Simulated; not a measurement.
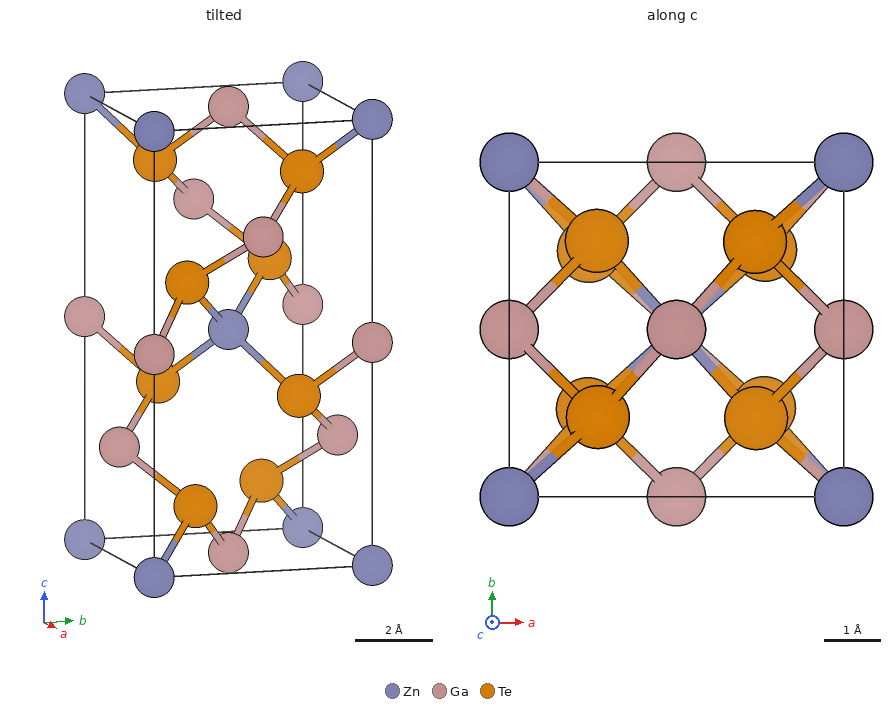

Shown here is a ball-and-stick view of the crystal, taken slightly off an axis and along the c axis. The wireframe shows the conventional unit cell.

ZnGa2Te4, space group I-4 (No. 82), a = 6.017 Å, b = 6.017 Å, c = 11.901 Å, α = 90.00°, β = 90.00°, γ = 90.00°. Provenance: a structure listed in the Materials Project. Earlier steps of the study, as a rule a relaxation of our own, may have changed the cell and positions, so they can lie some per cent off the listed ones. A calculation with the program used it as input.

This one geometry was computed with an electronic-structure code (DFT, plane waves, PAW) at five levels of theory: HSE06, PBE, r2SCAN, PBE with spin-orbit coupling and PBE0. It was relaxed beforehand with r2SCAN.

Question: Which level gives the highest pressure at this volume, and what does that say about its equilibrium volume?

Answer: Highest: PBE (1.5 GPa) and PBE with spin-orbit coupling (1.6 GPa), which points to the largest equilibrium volume. Lowest, with the smallest volume: HSE06 (0.2 GPa), r2SCAN (0.0 GPa) and PBE0 (0.0 GPa). Levels within 0.5 GPa of each other can't be told apart.

Question: How does the band gap change with the level of theory?

Answer: PBE with spin-orbit coupling: a gap of 0.85 eV, direct; PBE: a gap of 1.14 eV, direct; r2SCAN: a gap of 1.49 eV, indirect; HSE06: a gap of 1.89 eV, indirect; PBE0: a gap of 2.51 eV, indirect.

Question: Collect the results in a table.

Answer:
| level | cutoff (eV) | k-mesh of the run's cell | gap (eV) | pressure (GPa) |
| --- | --- | --- | --- | --- |
| HSE06 | 420 | 4×4×4 | 1.89 | 0.2 |
| PBE | 420 | 6×6×6 | 1.14 | 1.5 |
| r2SCAN | 500 | 6×6×6 | 1.49 | 0.0 |
| PBE with spin-orbit coupling | 420 | 6×6×6 | 0.85 | 1.6 |
| PBE0 | 420 | 4×4×4 | 2.51 | 0.0 |

Gaps are taken on the k-mesh, the band path or extra points of each run.

Run times: 5 timed runs behind this (inputs of 7 atoms) took 25 s to 4.8 min of wall time each (median 1.9 min), on 4 threads of Arm Neoverse V2. Among them: PBE band structure, 25 s; r2SCAN single point, 27 s; PBE0 single point, 4.7 min; HSE06 single point, 4.8 min. Launch command: `dft run input.yaml --threads 4 --pin off --max-ram 5529MiB --backend cpu --events-out ev --progress --plain --runs-dir out`. The times give a sense of scale, and aren't a controlled comparison. The hosts were shared, and the program was a development build.
